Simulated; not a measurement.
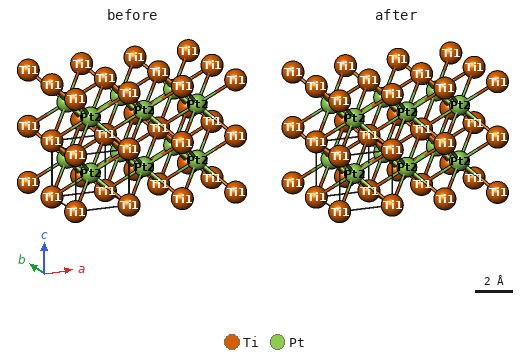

The structure of solid TiPt (a generated structure, set up in Pm-3m) before (left) and after (right) a relaxation, at one scale.

A ball-and-stick model of the cell of the calculation, repeated 3 × 2 × 2 with one cell outlined, seen slightly off an axis.

Case: Hf → Ti on all its sites, cell and atoms relaxed.

The calculation used DFT PBE, scalar-relativistic, plane waves, PAW. Set-up: plane-wave cutoff 420 eV; k-point mesh 14 × 14 × 14; occupations gaussian; smearing width 0.1 eV; no spin polarisation; cell and atoms relaxed; force threshold 0.01 eV/Å; at most 60 steps.

> What changed between the two?

The energy falls by 30.1 meV per cell of the calculation in 2 accepted moves (4 points after the start). All forces vanish by symmetry, so only the cell relaxes. The pressure goes from −6.87 to 0.08 GPa. The line search rejected the trial step at point 1 of the run. The SCF was repeated once at an unchanged geometry on a basis and grid sized afresh for the cell, which shifted the energy by 0.4 meV per cell of the calculation at most. The atoms keep their places relative to the cell (all moves are under 0.005 Å). Cell: a = b = c 3.223 → 3.179 Å (−1.4 %). Volume −4.1 %. Among the contacts that change: Ti1–Ti1 3.223 → 3.179 Å, Ti1–Pt2 2.791 → 2.753 Å. The space group stays Pm-3m (No. 221). Cost: 17 s on 1 thread of Arm Neoverse V2, with other jobs on the host, peak memory 0.37 GiB.
